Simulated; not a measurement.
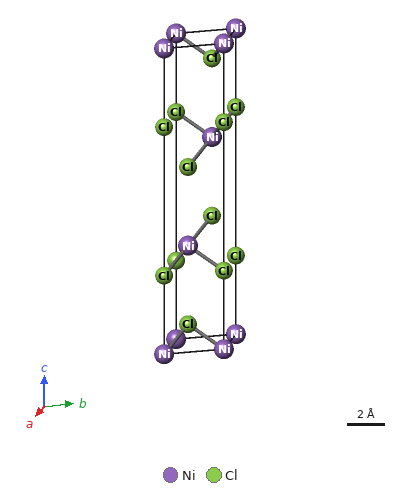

The input geometry (ball-and-stick view of the cell 3 times as large as that of the calculation, set on its symmetry axes, seen slightly off an axis). Near neighbours in the crystal (not all of them lie inside the picture): Ni has 6 Cl at 2.39 Å; Cl has 3 Ni at 2.39 Å.

Single-point calculation of NiCl2

- system: NiCl2 (R-3m, 3 atoms in the cell)
- method: DFT, PBE, dispersion d3bj, plane waves, PAW, spin-polarised

The structure derives from an entry of the Crystallography Open Database. Figures and captions count atoms from 1; the log counts them from 0 in places.

The program's output:
```
basis.fft_grid_basis auto: the FFT boxes are laid along the combinations [[1, 0, -1], [0, 1, -1], [0, 0, 1]] of the cell's own vectors, 3.452, 3.452 and 6.067 Å long. The dense box has 24×24×45 points. Along the cell's own vectors, as sized, it would have 45×45×45, 3.52 times as many. Of the 12 symmetry operations that the crystal satisfies within crystal.symmetry.tolerance (time reversal apart; of a slab, those that keep its plane) the dense box along the cell's own vectors carries 12, and the one as laid loses 8 of those. basis.fft_grid_basis: typed keeps the cell's own vectors: state it where this run's energies or levels are differenced outside the engine with another run's, or held beside a run that keeps those vectors.
Engine: dft, aarch64-unknown-linux-gnu
Pseudopotentials: kind: paw
Pseudopotential: Ni, paw, valence charge 18, recommended cutoff 420 eV (normal), Ni.paw
Pseudopotential: Cl, paw, valence charge 7, recommended cutoff 420 eV (normal), Cl.paw
Functional definition: PBE
  parameter kappa = 0.804
  parameter beta = 0.06672455060314922
  exchange = pbe_x(kappa = kappa, mu = beta*pi^2/3)
  correlation = pbe_c(beta = beta)
Crystal: 3 atoms, lattice volume = 59.139 Å³
Basis set: ecut = 420 eV, 1135 PW (Γ), FFT grids on a1−a3, a2−a3, a3
Bands: 22, of which v1, the nominal top of the filled ones, is band 16 counted from 1 (15 counted from 0)
Symmetry: 12 space group operations
Space group: R-3m (ITA 166), of the structure as read, at distance tolerance 3.9e-5 Å
Magnetic group: BNS 166.97 (UNI 1327), of the structure as read, at distance tolerance 3.9e-5 Å
k-points: 85 of 729
Non-local potential: Ni, projectors of the file, l = 0: 3, l = 1: 2, l = 2: 3, l = 3: 1
Non-local potential: Cl, projectors of the file, l = 0: 2, l = 1: 2, l = 2: 2
PAW form: soft (Blöchl's): semilocal exchange-correlation on the pseudo side does not see the compensation charge
PAW one-centre angular grid: Ni, 590 points (default); XC on 64 Gauss nodes
PAW one-centre angular grid: Cl, 110 points (default); XC on 64 Gauss nodes
Initial density: superposition of atomic densities (chi_scale 0.1, normalization cell, long waves kept (reshape's long-wave potential 0.24 eV rms))
Starting moments: Σ|m| = 2.08 μB on 3 of 3 sites
Initial wavefunctions: pseudopotential atomic-orbital guess
Functional: x = pbe(κ = 0.804, μ = 0.2195149727645171), c = pbe(β = 0.06672455060314922)
SCF iter   1: F=—  HF=-8002.962503 eV  |F-HF|=—  |Δ(HF+E_count)|=         —  Δρ=1.75e-1 (↑7.01e-2 ↓1.75e-1)  dr2=3.51e1  dr2_m=1.58e0  M=1.651 μB ∫|m|=1.656 μB  β_m=0.30  ethr=1.00e-1  ⟨swp⟩=6.5  Hψ=11386  notcnv=0
Mixer restart at iter 1: flushing history
preconditioner: auto → Kerker (q_TF=auto, 2.463 Å⁻¹)  [metal: Δε(μ)=0.010 eV  Ē_g=11.884 eV  σ=0.020 eV  W_gap=0.28  n_scr=16 (ndim 8)  ℏωp=23.7 eV  f_vac=0.080  D(μ)=3.03/eV (n_scr^D=28)]
spin=Collinear: Kerker preconditioning applied to the charge; magnetization (m = ρ↑ − ρ↓) channel mixes plain (no charge-response kernel on spin).
SCF iter   2: F=—  HF=-8001.596681 eV  |F-HF|=—  |Δ(HF+E_count)|=    1.37e0  Δρ=4.25e-2 (↑2.82e-2 ↓4.25e-2)  dr2=5.48e0  dr2_m=1.51e-1  M=2.000 μB ∫|m|=2.010 μB  β_m=0.33  ethr=1.00e-1  ⟨swp⟩=2.9  Hψ=7719  notcnv=0  defer=2
preconditioner: auto → none  [insulator: Δε(μ)=0.178 eV  Ē_g=11.561 eV  σ=0.020 eV  W_gap=1.00  n_scr=16 (ndim 8)  ℏωp=23.7 eV  f_vac=0.059  D(μ)=0.00/eV (n_scr^D=0)  ε∞_Penn≈5.2]
iter 3 solved again at ethr=7.88e-4 eV; its pass at ethr=1.71e-2 eV (dr2=2.52e-1 eV) is discarded
SCF iter   3: F=—  HF=-8000.903544 eV  |F-HF|=—  |Δ(HF+E_count)|=   6.93e-1  Δρ=3.60e-2 (↑1.17e-2 ↓3.60e-2)  dr2=2.64e-1  dr2_m=1.54e-1  M=2.000 μB ∫|m|=2.027 μB  β_m=0.38  ethr=7.88e-4  ⟨swp⟩=3.4  Hψ=18498  notcnv=0  defer=7
SCF iter   4: F=—  HF=-8001.155714 eV  |F-HF|=—  |Δ(HF+E_count)|=         —  Δρ=2.67e-2 (↑6.01e-3 ↓2.67e-2)  dr2=1.09e-1  dr2_m=1.11e-1  M=2.000 μB ∫|m|=2.035 μB  β_m=1.00  ethr=7.88e-4  ⟨swp⟩=3.0  Hψ=8947  notcnv=0  defer=5
Mixer restart at iter 4: flushing history
SCF iter   5: F=—  HF=-8001.579918 eV  |F-HF|=—  |Δ(HF+E_count)|=   4.24e-1  Δρ=2.51e-2 (↑2.18e-2 ↓2.51e-2)  dr2=7.50e-1  dr2_m=3.67e-3  M=2.000 μB ∫|m|=2.049 μB  β_m=0.38  ethr=1.56e-4  ⟨swp⟩=5.3  Hψ=14153  notcnv=0  defer=10
SCF iter   6: F=—  HF=-8001.444160 eV  |F-HF|=—  |Δ(HF+E_count)|=   1.36e-1  Δρ=2.81e-2 (↑1.31e-2 ↓2.81e-2)  dr2=7.86e-1  dr2_m=3.32e-2  M=2.000 μB ∫|m|=2.056 μB  β_m=0.29  ethr=1.56e-4  ⟨swp⟩=5.7  Hψ=14499  notcnv=0  defer=7
SCF iter   7: F=—  HF=-8001.327682 eV  |F-HF|=—  |Δ(HF+E_count)|=   1.16e-1  Δρ=1.11e-2 (↑2.48e-3 ↓1.11e-2)  dr2=9.06e-2  dr2_m=1.06e-2  M=2.000 μB ∫|m|=2.054 μB  β_m=0.59  ethr=1.56e-4  ⟨swp⟩=4.6  Hψ=12317  notcnv=0  defer=12
SCF iter   8: F=—  HF=-8001.323170 eV  |F-HF|=—  |Δ(HF+E_count)|=   4.51e-3  Δρ=3.31e-3 (↑8.37e-4 ↓3.31e-3)  dr2=1.36e-2  dr2_m=1.12e-3  M=2.000 μB ∫|m|=2.055 μB  β_m=0.54  ethr=1.56e-4  ⟨swp⟩=3.2  Hψ=8732  notcnv=0  defer=1
SCF iter   9: F=—  HF=-8001.322006 eV  |F-HF|=—  |Δ(HF+E_count)|=   1.16e-3  Δρ=1.39e-4 (↑1.17e-4 ↓1.39e-4)  dr2=1.85e-5  dr2_m=8.69e-7  M=2.000 μB ∫|m|=2.056 μB  β_m=0.56  ethr=4.25e-5  ⟨swp⟩=4.7  Hψ=10344  notcnv=0  defer=16
SCF iter  10: F=—  HF=-8001.322042 eV  |F-HF|=—  |Δ(HF+E_count)|=   3.64e-5  Δρ=6.20e-5 (↑2.03e-5 ↓6.20e-5)  dr2=1.49e-6  dr2_m=6.31e-7  M=2.000 μB ∫|m|=2.056 μB  β_m=0.59  ethr=5.79e-8  ⟨swp⟩=4.9  Hψ=10550  notcnv=0
SCF iter  11: F=—  HF=-8001.322042 eV  |F-HF|=—  |Δ(HF+E_count)|=   7.93e-7  Δρ=1.10e-5 (↑1.10e-5 ↓1.02e-5)  dr2=9.46e-8  dr2_m=3.84e-8  M=2.000 μB ∫|m|=2.056 μB  β_m=0.74  ethr=4.65e-9  ⟨swp⟩=3.2  Hψ=7983  notcnv=0
SCF iter  12: F=—  HF=-8001.322042 eV  |F-HF|=—  |Δ(HF+E_count)|=   9.05e-8  Δρ=3.81e-6 (↑1.77e-6 ↓3.81e-6)  dr2=1.10e-8  dr2_m=1.34e-9  M=2.000 μB ∫|m|=2.056 μB  β_m=0.70  ethr=2.96e-10  ⟨swp⟩=3.5  Hψ=8916  notcnv=0
SCF iter  13: F=-8001.322042 eV  HF=-8001.322042 eV  |F-HF|=1.34e-9  |Δ(HF+E_count)|=   2.30e-9  Δρ=2.30e-6 (↑4.35e-7 ↓2.30e-6)  dr2=2.00e-9  dr2_m=9.58e-10  M=2.000 μB ∫|m|=2.056 μB  ethr=3.45e-11  ⟨swp⟩=3.4  Hψ=8369  notcnv=0
SCF 1 converged in 13 iterations: F = -8001.322042 eV  dr2 = 2.00e-9
  Residual-converged pass: ⟨swp⟩=2.0  Hψ=5805  notcnv=0  max |occ|·‖R‖ = 6.6e-6 eV (tolerance 6.7e-6 eV)  dr2=1.97e-9  dr2_m=9.56e-10  dr2_onsite=8.80e-10  max |Δocc| = 1.6e-309
  greatest PAW one-centre occupation: 1.002 electrons in one spin orbital (limit 2), on the Ni atom at site 0 (counted from 0), in its partial waves of l = 1
```

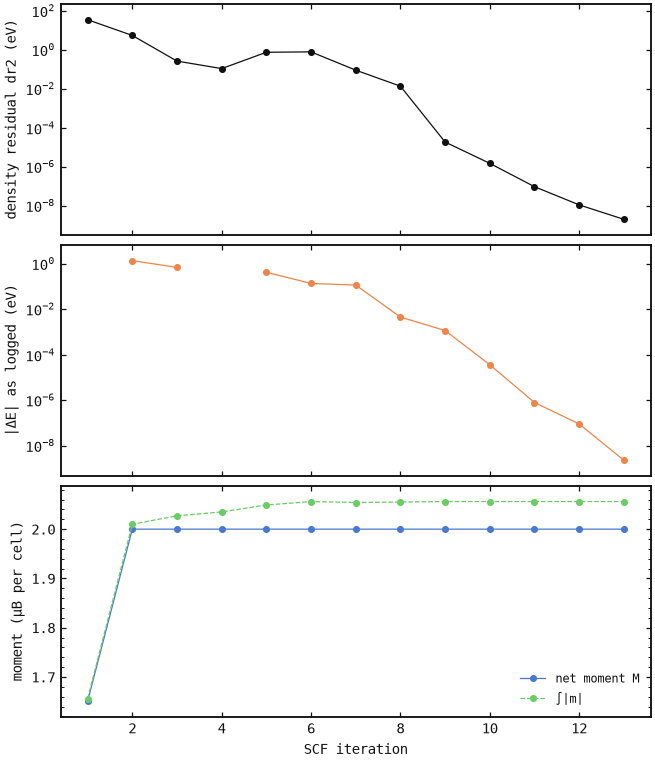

Convergence of the self-consistent field: density residual dr2, size of the energy change and magnetic moment against the SCF iteration. The residual comes down, with one marked jump up, by a factor of about 7, at step 5. The net moment goes from 1.7 to 2.0 μB per cell.

```
the search or the solves at the SCF's close seem to have found levels that the self-consistency loop had missed (the run counts 2). By its estimate they hold under 1e-12 electrons; where the run keeps them, the occupations were computed again with them
SCF converged after 13 iterations
Magnetization: 2.0000 μB (17.0000 up, 15.0000 down)
Absolute magnetization: 2.0551 μB (∫|ρ↑−ρ↓|, with the PAW one-centre terms)
Spin contamination: 0.0029 ħ² per cell (⟨S²⟩ above its minimum at these occupations)
Per-site moments (μB) at R_I (Å): [(1.4715265566847486, 0.9838755052967673), (0.21276938771666565, 0.9838755052967673), (0.21276938771666584, 0.9838755052967676)]
Free energy (F): -8001.322042 eV
Harris-Foulkes:  -8001.322042 eV  (|F-HF|=1.34e-9)
Internal energy: -8001.322042 eV  (E = F + TS)
E sigma→0 (E₀):  -8001.322042 eV
Fermi energy:    6.153692 eV
--- Per-component energies (eV) ---
  E_band       = -516.026108
  E_kinetic    = 599.794983
  E_local      = -6271.454609  (includes V_loc(G=0)·N_el)
  E_nonlocal   = 699.538940
  E_hartree    = 2665.420074
  E_xc         = -296.470233
  E_vxc        = -349.995239  (∫ρ·V_xc dr)
  E_paw        = -2952.046220  (= ΣΔE_a)
  E_vpaw       = -524.747139  (= ΣTr[D̂ρ^β])
  E_aug_tail   = 0.000672  (compensation charges beyond the density's cutoff)
  E_ewald      = -2445.373733
  E_disp       = -0.731916  (pairwise vdW)
  E_smearing   = -0.000000  (= −TS)
  E_closure    = -0.000000  (closes the sum)
  Σ components = -8001.322042   (vs F -8001.322042, Δ=0.00e0)
--- Forces (eV/Å), atoms counted from 1 ---
  atom   1  Ni     0.00000000     0.00000000     0.00000000
  atom   2  Cl     0.00000000    -0.00000000     0.00115150
  atom   3  Cl    -0.00000000     0.00000000    -0.00115150
  max |Σ_I F_I| component: 2.17e-19 eV/Å
--- Stress (GPa, compression-positive) ---
        0.041841       0.000000       0.000000
        0.000000       0.041841       0.000000
        0.000000       0.000000      -0.028894
  P = ⅓ Tr σ = 0.0183 GPa (0.183 kbar)
--- Band table (eV; the first three rows and the last of 170) ---
  k-point 0 ↑: bands = ["-98.2796", "-58.6652", "-58.6652", "-58.6471", "-10.2960", "-9.1828", "0.1734", "1.4285", "1.4285", "3.7099", "3.7099", "3.9928", "3.9928", "4.1540", "4.2051", "5.5684", "5.5684", "10.3402", "11.7360", "14.6887", "14.6887", "16.3064"]
  k-point 1 ↑: bands = ["-98.2796", "-58.6655", "-58.6653", "-58.6471", "-10.2018", "-9.1546", "0.3013", "1.3360", "1.4493", "3.1163", "3.4140", "3.9001", "4.1184", "4.2206", "4.3687", "5.2949", "5.4793", "10.8806", "12.2858", "14.0536", "15.0083", "16.3930"]
  k-point 2 ↑: bands = ["-98.2796", "-58.6663", "-58.6655", "-58.6470", "-9.9440", "-9.0881", "0.6175", "1.1446", "1.4962", "2.0231", "3.0645", "3.6982", "3.8512", "4.3373", "4.4308", "5.0364", "5.3443", "11.8152", "12.7695", "14.1203", "15.5398", "15.6947"]
  k-point 84 ↓: bands = ["-96.4082", "-56.8402", "-56.8399", "-56.8260", "-9.8110", "-9.0626", "1.2500", "2.1300", "2.5710", "3.4248", "3.5540", "3.8956", "4.7901", "4.9095", "5.2581", "6.9718", "7.1846", "12.2017", "12.6339", "14.7420", "15.1072", "15.4113"]
```

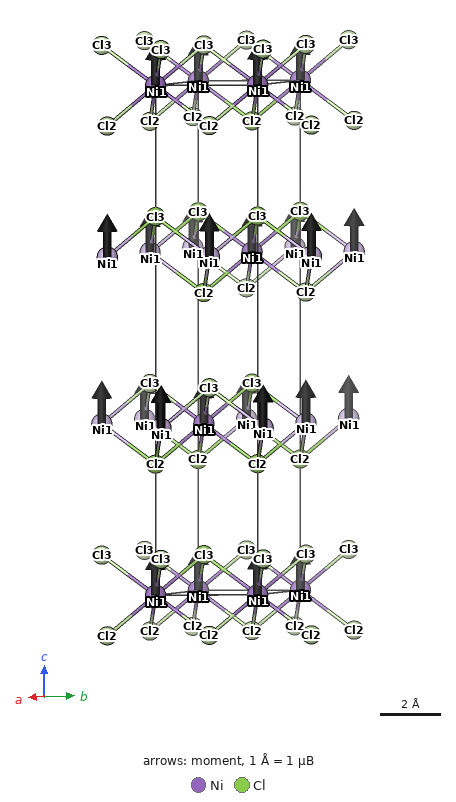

Magnetic moments of the sites as black arrows (ball-and-stick view of the cell 3 times as large as that of the calculation, set on its symmetry axes, seen at an oblique angle; neighbours outside the cell are drawn fainter; atoms are numbered from 1 in the order of the input); small moments hardly show. The run is collinear, so the axis drawn is arbitrary. Site moments: Ni1 (1.47 μB); Cl2, Cl3 (0.21 μB). They are counted near the atoms and needn't add up to the moment of the cell.

This output came from the following input.

Input file:
```yaml
crystal:
  lattice:
    - [1.7260169527, 0.9965163523, 5.7304634474]
    - [-1.7260169527, 0.9965163523, 5.7304634474]
    - [0.0, -1.9930327046, 5.7304634474]
  atoms:
    - { symbol: Ni, position: [0.0, 0.0, 0.0], spin: 1.62 }
    - { symbol: Cl, position: [0.2571174317, 0.2571174317, 0.2571174317], spin: 0.23 }
    - { symbol: Cl, position: [0.7428825683, 0.7428825683, 0.7428825683], spin: 0.23 }
basis:
  ecutwfc: 420
  xc_grid: 1
kpoints:
  mp_grid: { grid: [9, 9, 9] }
hamiltonian:
  xc: pbe
  dispersion: d3bj
scf:
  occupations: { method: gaussian, width: 0.02 }
  eigensolver: { kind: davidson }
output:
  forces: true
  eigenvalues: true
  stress: true
magnetization:
  spin_polarized: true
```

Launched with:
```bash
dft run input.yaml --threads 1 --pin off --max-ram 2560MiB --backend cpu --events-out ev --progress --plain --runs-dir out
```

Results in brief:

| quantity | value |
| --- | --- |
| outcome | converged |
| space group (tolerance 0.01 Å) | R-3m (166) |
| electrons treated | 32 |
| free energy | −8001.3220 eV |
| Fermi energy | 6.154 eV |
| gap on the k-point mesh | 1.05 eV |
| net moment of the cell | 2.00 μB |
| integrated absolute moment | 2.06 μB |
| pressure | 0.02 GPa |
| largest force (length of the vector) | 0.001 eV/Å |
| hardware | 1 thread of Arm Neoverse V1, 24 GiB of memory available, shared host |
| wall time | 22 s |
| peak memory | 0.4 GiB |

Remarks:

Settings chosen away from the usual ones: basis.xc_grid set to 1; scf.eigensolver.kind set to davidson. Semilocal DFT without U tends to delocalise the d electrons of such compounds and to underestimate the gap.
